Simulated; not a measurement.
HfO₂: geometry relaxation (part 2 of 4)

The same run, continued: HfO₂ (27 atoms in the cell); DFT PBEsol, scalar-relativistic, plane waves, PAW, no spin polarisation; cutoff 420 eV, 1×1×4 k-mesh, Gaussian smearing of 0.05 eV. The structure derives from an entry of the Crystallography Open Database. It belongs to a series of runs on one base structure; here: wire along [1 1 1], 27 atoms a period.

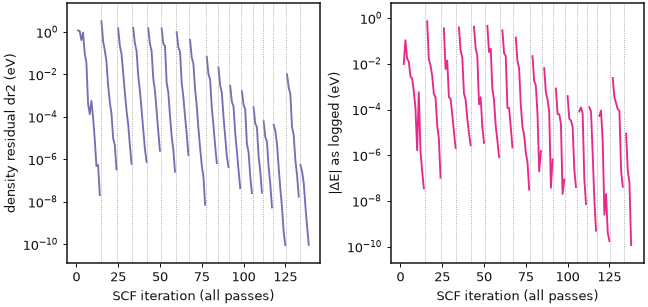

Figure 1. Convergence of the self-consistent field: density residual dr2 and size of the energy change against the SCF iteration. The dotted lines part the SCF passes of the relaxation: geometry steps, rejected trials and re-solves on a re-selected basis. The 17 passes take 6 to 14 iterations each, 139 in all.

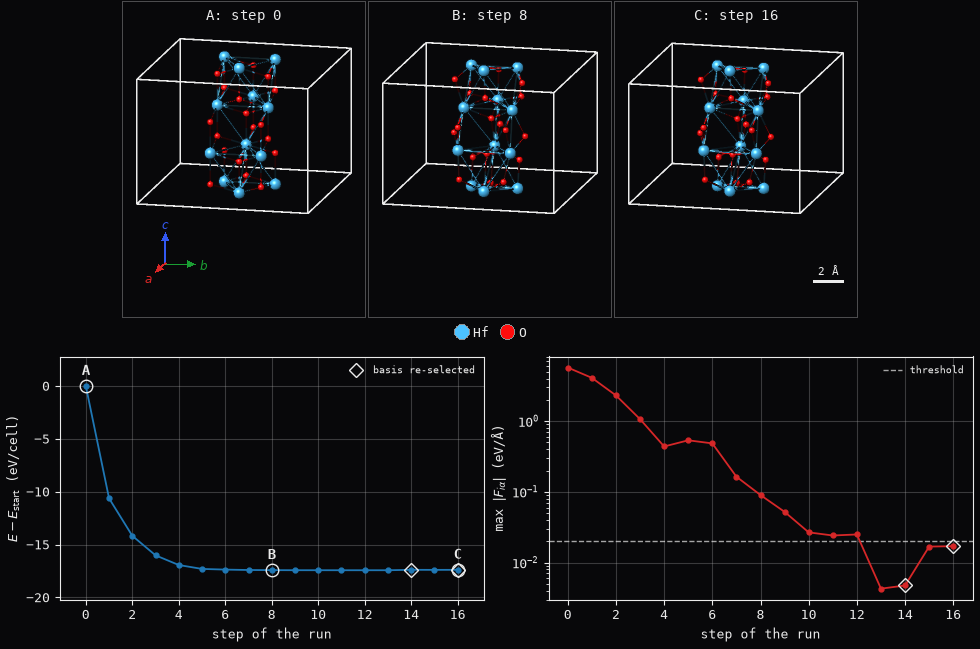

Figure 2. Frames of the relaxation (ball-and-stick view of the cell of the calculation, with the vacuum cut short, seen slightly off an axis) above the curves, on which the letters mark them (the first geometry is step 0 here and step 1 in the log).

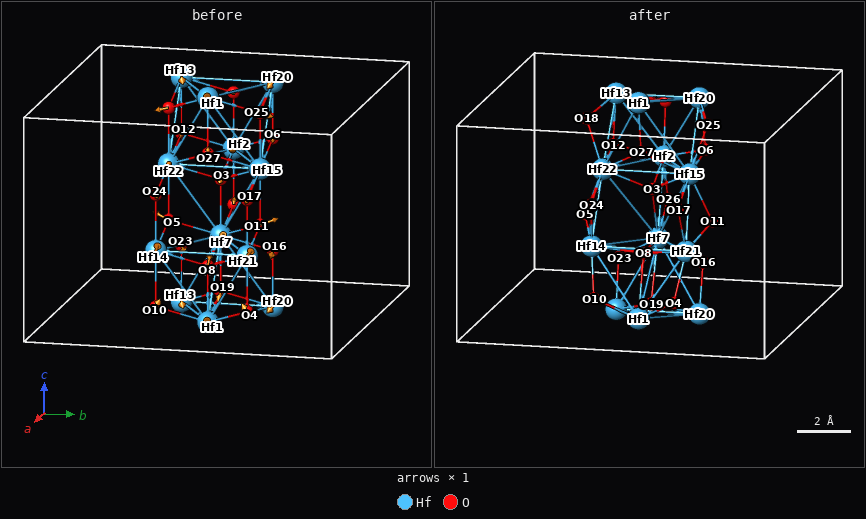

Figure 3. Before (left) and after (right) the relaxation, at one scale (ball-and-stick view of the cell of the calculation, with the vacuum cut short, seen slightly off an axis). The orange arrows give the displacements (without the part carried along by the change of the cell), at true length. The energy falls by 17.393 eV per cell of the calculation in 14 geometry steps. Largest force component: 5.7 eV/Å at the start, 0.017 eV/Å at the end. 1 further SCF at an unchanged geometry re-selected the plane-wave basis for the new cell. The largest moves relative to the cell, 0.78 Å, are those of O5 and O11. By element the largest moves are O 0.78 Å, Hf 0.70 Å. Along the periodic axis the drawn cell goes c 8.736 → 8.417 Å (−3.7 %). Among the contacts that change: Hf7–O11 2.184 → 3.086 Å, Hf1–O18 2.184 → 2.929 Å, Hf14–Hf22 3.567 → 2.976 Å, Hf2–Hf7 3.567 → 3.110 Å. Near contacts open: Hf7–O11 (2.18 → 3.09 Å), O5–Hf7 (2.18 → 3.09 Å). Among the angles that change: Hf14–O8–Hf21 109.5° → 130.2°, Hf2–O3–Hf7 109.5° → 91.0°, Hf1–O8–Hf14 109.5° → 92.0°. The energy change given includes the shifts at the re-selections in mid-walk, which come without any move. A last SCF at the same geometry on a re-selected plane-wave basis shifts the energy by +4.5 meV per cell of the calculation. (Atoms are counted from 1 in the order of the input.)

```
basis re-selected at this cell: Δ(F+E_penalty+E_count) = +4.519e-3 eV, ΔP = -0.003 GPa vs the last step (what re-selecting the basis moved, of the pressure what is left beyond the Pulay correction that the steps carried, after the strain that the cell walked since its last selection, with what the two solves' SCF thresholds leave and, on support functions, any second-order correction that the steps lacked; it is no measure of the basis error at this ecutwfc). This SCF's stress stands 1.92e-2 GPa from its target on what of the cell is left free (relax.cell.stress_tol is 3.00e-2 GPa) and its largest allowed force component is 1.70e-2 eV/Å (relax.f_tol is 2.00e-2 eV/Å): within both
WARN: The output density's exchange-correlation potential varies sharply where the density is thin. Do not read a vacuum level from v_tot or v_xc, or from such a field of the output density. On a cell that repeats whose density bears no net charge and no dipole along the vacuum's axis use v_es (v_loc + v_h of the components); under efield.dipole_correction with no amplitude use v_es + v_field, which holds any external_charges[].barrier, or the levels of the report's work_function block, which leave it out; under a non-zero efield.amplitude the vacuum is tilted and has no level; on a cell that repeats and bears such a dipole with no correction it is tilted too, and efield.dipole_correction with no amplitude gives each side of its ramp a level where efield: is served; in a cell that repeats whose density bears a net charge (total_charge, or a fill off its count) it is curved and has none; of a slab under crystal.periodic whose density bears no net charge use v_es, which has a level on each side, short of where the two are joined; of another it falls or rises all the way out and has none; of a slab beside external_charges read slab_vacuum_level instead, which it has where they leave it neutral. The grid or the basis barely resolves most such structure, and the values can differ between equally converged runs; as a rule a tighter scf.convergence.dr2_threshold does not remove it. Where the density itself ripples (under the LDA too) a higher basis.ecutwfc lessens it. The files hold the spikes' plane waves up to the density's cutoff. Files: v_tot_of_output_density and the like, and their columns of v_z.tsv (output.write_potential); v_xc_of_output_density and the like, and their columns of v_comp_z.tsv (output.write_potential_components). Measured: with its Gaussian average of σ = 0.25 Å subtracted twice, the exchange-correlation potential is over 0.1 eV at 4566 of the grid points where the equally averaged density (valence and model cores) is under 1e-3 e/Å³, and 1.48 eV at the most among them, at an averaged density of 4.7e-6 e/Å³. The input density's (outcome.potential() and, of a run that writes arrays, v_tot and v_xc) is over 0.1 eV, so measured, at 4537 points of its own thin density, 1.48 eV at the most. See output.write_potential in the manual, Limitations
SCF converged after 6 iterations
Free energy (F): -150509.611812 eV
Harris-Foulkes:  -150509.611812 eV  (|F-HF|=5.24e-10)
Internal energy: -150509.611812 eV  (E = F + TS)
E sigma→0 (E₀):  -150509.611812 eV
Fermi energy:    -0.414972 eV
--- Per-component energies (eV) ---
  E_band       = -5532.236330
  E_kinetic    = 6941.649527
  E_local      = -251671.245561  (includes V_loc(G=0)·N_el)
  E_nonlocal   = -10262.317392
  E_hartree    = 120693.879306
  E_xc         = -3982.377357
  E_vxc        = -4064.843735  (∫ρ·V_xc dr)
  E_paw        = -64009.271543  (= ΣΔE_a)
  E_vpaw       = 12136.719344  (= ΣTr[D̂ρ^β])
  E_aug_tail   = 0.044048  (compensation charges beyond the density's cutoff)
  E_ewald      = 51768.132152
  E_core_change = 11.895007  (= ΣΔE_core)
  E_smearing   = -0.000000  (= −TS)
  E_closure    = -0.000000  (closes the sum)
  Σ components = -150509.611812   (vs F -150509.611812, Δ=0.00e0)
--- Forces (eV/Å), atoms counted from 1 ---
  atom   1  Hf     0.00326642    -0.00000000    -0.00334440
  atom   2  Hf    -0.00762740    -0.00000000    -0.01702922
  atom   3  O     -0.01350615     0.00000000     0.00585321
  atom   4  O      0.00021579    -0.00269924    -0.00042336
  atom   5  O      0.00968204    -0.00201239     0.00498400
  atom   6  O      0.00217885     0.00336409    -0.00096927
  atom   7  Hf     0.00938546     0.00000000     0.01363018
  atom   8  O     -0.01086269    -0.00000000    -0.00884946
  atom   9  O      0.00356068     0.00000000     0.00520788
  atom  10  O      0.00021579     0.00269924    -0.00042336
  atom  11  O      0.00968204     0.00201239     0.00498400
  atom  12  O      0.00217885    -0.00336409    -0.00096927
  atom  13  Hf    -0.00469909     0.00514324    -0.00236974
  atom  14  Hf     0.00184227    -0.00360369    -0.00120574
  atom  15  Hf    -0.00277589     0.00598442    -0.00197510
  atom  16  O     -0.00299156    -0.00040834    -0.00348813
  atom  17  O     -0.00453137     0.00104669     0.00347528
  atom  18  O      0.00083346    -0.00150609    -0.00033224
  atom  19  O     -0.00081828     0.00000000     0.00625268
  atom  20  Hf    -0.00469909    -0.00514324    -0.00236974
  atom  21  Hf     0.00184227     0.00360369    -0.00120574
  atom  22  Hf    -0.00277589    -0.00598442    -0.00197510
  atom  23  O     -0.00299156     0.00040834    -0.00348813
  atom  24  O     -0.00453137    -0.00104669     0.00347528
  atom  25  O      0.00083346     0.00150609    -0.00033224
  atom  26  O      0.00539397     0.00000000     0.00324989
  atom  27  O      0.01170396    -0.00000000    -0.00036276
  max |Σ_I F_I| component: 5.01e-6 eV/Å
--- Stress (GPa, compression-positive) ---
       -0.001821       0.000000       0.000698
        0.000000       0.008761      -0.000000
        0.000698      -0.000000      -0.019158
  P = ⅓ Tr σ = -0.0041 GPa (-0.041 kbar)
--- Band table (eV) ---
  k-point 0: bands = ["-62.7114", "-62.7009", "-62.5784", "-62.5657", "-62.5609", "-62.5232", "-62.5048", "-62.5032", "-62.4462", "-32.0389", "-31.8251", "-31.8014", "-31.7402", "-31.7178", "-31.7087", "-31.6918", "-31.6298", "-31.6159", "-31.5391", "-31.5382", "-31.5369", "-31.4955", "-31.4924", "-31.4613", "-31.4436", "-31.4160", "-31.3652", "-31.3609", "-31.3425", "-31.3018", "-31.2368", "-31.2332", "-31.1958", "-31.1079", "-31.0332", "-31.0283", "-20.1726", "-19.7377", "-19.5006", "-18.9717",
      "-18.8264", "-18.6403", "-18.6084", "-18.1522", "-18.1367", "-17.9677", "-17.8759", "-17.8202", "-17.7018", "-17.7011", "-17.6254", "-17.5706", "-17.4155", "-17.2920", "-12.6526", "-12.6482", "-12.6390", "-12.6319", "-12.5850", "-12.5671", "-12.5533", "-12.5451", "-12.5428", "-12.5366", "-12.5044", "-12.5012", "-12.4947", "-12.4893", "-12.4861", "-12.4843", "-12.4730", "-12.4700", "-12.4664", "-12.4656", "-12.4636", "-12.4589", "-12.4497", "-12.4490", "-12.4462", "-12.4428",
      "-12.4428", "-12.4391", "-12.4353", "-12.4321", "-12.4177", "-12.4161", "-12.4109", "-12.4108", "-12.4088", "-12.4047", "-12.4003", "-12.3826", "-12.3780", "-12.3708", "-12.3685", "-12.3652", "-12.3626", "-12.3617", "-12.3561", "-12.3552", "-12.3481", "-12.3414", "-12.3396", "-12.3309", "-12.3296", "-12.3219", "-12.3109", "-12.3100", "-12.2973", "-12.2802", "-12.2698", "-12.2510", "-12.2452", "-12.2317", "-12.2315", "-12.2038", "-12.1685", "-7.3713", "-7.3475", "-7.0192",
      "-6.9444", "-6.8042", "-6.7651", "-6.4191", "-6.1366", "-6.0509", "-5.9250", "-5.8533", "-5.6853", "-5.6389", "-5.5909", "-5.2481", "-5.1774", "-5.1011", "-5.0339", "-5.0085", "-4.9040", "-4.8395", "-4.6759", "-4.6584", "-4.5884", "-4.5039", "-4.4300", "-4.2752", "-4.2617", "-4.2236", "-3.9982", "-3.9952", "-3.9187", "-3.8263", "-3.6922", "-3.6297", "-3.6225", "-3.5897", "-3.4618", "-3.3997", "-3.3901", "-3.2825", "-3.1899", "-3.1510",
      "-3.0895", "-3.0816", "-3.0490", "-2.9591", "-2.8896", "-2.8261", "-2.7392", "-2.7079", "-2.4832", "-2.4634", "-2.2920", "1.3327", "1.8577", "1.8677", "2.1263", "2.2005", "2.2277", "2.3015", "2.5576", "2.6350", "2.6419", "2.7584", "2.8495", "2.8750", "2.9903", "3.0966", "3.1188", "3.2509", "3.4419", "3.5015", "3.5099", "3.5852", "3.7347", "3.7372", "3.8800", "4.0560", "4.0908", "4.1358", "4.2265", "4.2524",
      "4.3141", "4.3362", "4.5711", "4.7263", "4.8286", "4.8562"]
  k-point 1: bands = ["-62.7114", "-62.7009", "-62.5782", "-62.5660", "-62.5609", "-62.5232", "-62.5048", "-62.5032", "-62.4462", "-32.0347", "-31.8384", "-31.7957", "-31.7606", "-31.7366", "-31.6999", "-31.6952", "-31.6328", "-31.6106", "-31.5351", "-31.5349", "-31.5116", "-31.4986", "-31.4754", "-31.4591", "-31.4284", "-31.4240", "-31.3694", "-31.3636", "-31.3372", "-31.2843", "-31.2413", "-31.2342", "-31.1989", "-31.1286", "-31.0404", "-31.0294", "-20.1420", "-19.7738", "-19.4818", "-18.9848",
      "-18.7859", "-18.6452", "-18.6041", "-18.1804", "-18.1552", "-18.0299", "-17.8811", "-17.7855", "-17.7076", "-17.7030", "-17.6688", "-17.5781", "-17.3299", "-17.2782", "-12.6526", "-12.6482", "-12.6390", "-12.6319", "-12.5847", "-12.5671", "-12.5536", "-12.5451", "-12.5427", "-12.5366", "-12.5044", "-12.5016", "-12.4944", "-12.4900", "-12.4862", "-12.4844", "-12.4733", "-12.4702", "-12.4689", "-12.4655", "-12.4619", "-12.4580", "-12.4505", "-12.4491", "-12.4458", "-12.4433",
      "-12.4425", "-12.4389", "-12.4355", "-12.4317", "-12.4219", "-12.4128", "-12.4112", "-12.4099", "-12.4077", "-12.4043", "-12.4010", "-12.3825", "-12.3766", "-12.3749", "-12.3702", "-12.3653", "-12.3634", "-12.3568", "-12.3550", "-12.3542", "-12.3472", "-12.3410", "-12.3397", "-12.3319", "-12.3299", "-12.3226", "-12.3118", "-12.3090", "-12.2978", "-12.2802", "-12.2695", "-12.2514", "-12.2451", "-12.2317", "-12.2311", "-12.2043", "-12.1690", "-7.4617", "-7.2200", "-7.0494",
      "-7.0103", "-6.7538", "-6.7492", "-6.4064", "-6.0960", "-6.0233", "-5.8837", "-5.8602", "-5.6966", "-5.5966", "-5.5454", "-5.2908", "-5.1775", "-5.1357", "-5.0187", "-4.9952", "-4.9870", "-4.7860", "-4.7768", "-4.6659", "-4.4983", "-4.4827", "-4.4263", "-4.3159", "-4.2981", "-4.1961", "-4.0874", "-4.0268", "-3.9040", "-3.8917", "-3.7538", "-3.7236", "-3.6639", "-3.6503", "-3.4420", "-3.4391", "-3.3009", "-3.2822", "-3.1801", "-3.1478",
      "-3.1190", "-3.0194", "-2.9974", "-2.8892", "-2.8592", "-2.7961", "-2.7319", "-2.6613", "-2.5868", "-2.4614", "-2.2116", "1.4522", "1.8406", "1.8523", "2.1063", "2.1912", "2.2412", "2.2671", "2.5053", "2.5350", "2.6428", "2.7988", "2.8553", "2.8636", "3.0014", "3.0359", "3.1923", "3.3023", "3.4382", "3.4721", "3.5961", "3.6484", "3.7238", "3.8022", "3.8617", "3.9425", "4.0767", "4.1471", "4.1577", "4.2607",
      "4.4047", "4.4506", "4.5927", "4.7058", "4.8321", "4.9447"]
```

Time and hardware: the PBEsol cell relaxation behind this (27 atoms in its input) took 7.9 min of wall time on 4 threads of Intel Xeon Platinum 8375C (Ice Lake), with a peak memory of 3.5 GiB. Command: `dft run input.yaml --threads 4 --pin off --max-ram 11264MiB --backend cpu --events-out ev --progress --plain --runs-dir out`. The host was shared with other jobs. The program was a development build.
